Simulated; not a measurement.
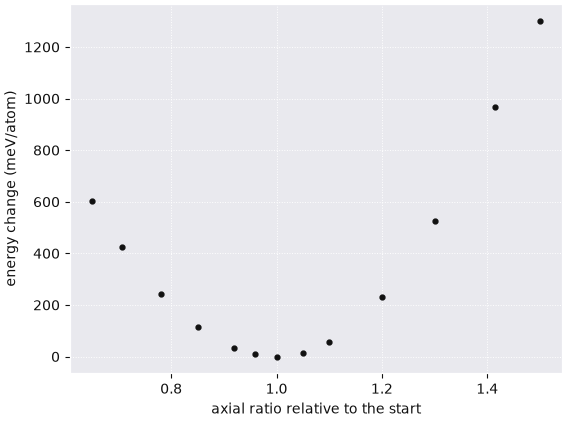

Plotted: energy change against relative axial ratio.

How it was computed, with an electronic-structure code: deformation of a crystal at fixed volume, lengths along the axis scaled against those across it, fractional coordinates fixed, by plane-wave density functional theory with PAW datasets, free energies less that of the undisturbed cell, pressure positive in compression; scalar-relativistic. Level: PBE, no spin polarisation.

For which of these solids was it computed?
A. ZnSe, F-43m (No. 216), 23.5 Å³/atom, path tetragonal
B. SiC, F-43m (No. 216), 10.3 Å³/atom, path tetragonal
C. Rb, Im-3m (No. 229), 88.4 Å³/atom, path tetragonal

Answer. B, SiC: energy change from 0 meV/atom to 1301 meV/atom. The others give: ZnSe, energy change from 0 meV/atom to 418 meV/atom; Rb, energy change from −0.94 meV/atom to 73.65 meV/atom.

For Rb, limits of the calculation: reference crystal is not relaxed.

For SiC, limits of the calculation: gap closes along the scan on a mesh chosen for the insulator; reference crystal is not relaxed.

For ZnSe, limits of the calculation: gap closes along the scan on a mesh chosen for the insulator.

Cost: 39 of the runs behind this (PBE single point) needed 1.4 to 16 s of wall time each (median 3.7 s), on one thread of AMD EPYC 9R45 (Zen 5) or Arm Neoverse V1. Launch command: `dft run input.yaml --threads 1 --pin off --max-ram 2560MiB --backend cpu --events-out ev --progress --plain --runs-dir out`. The hosts were shared with other jobs. The program was a development build.
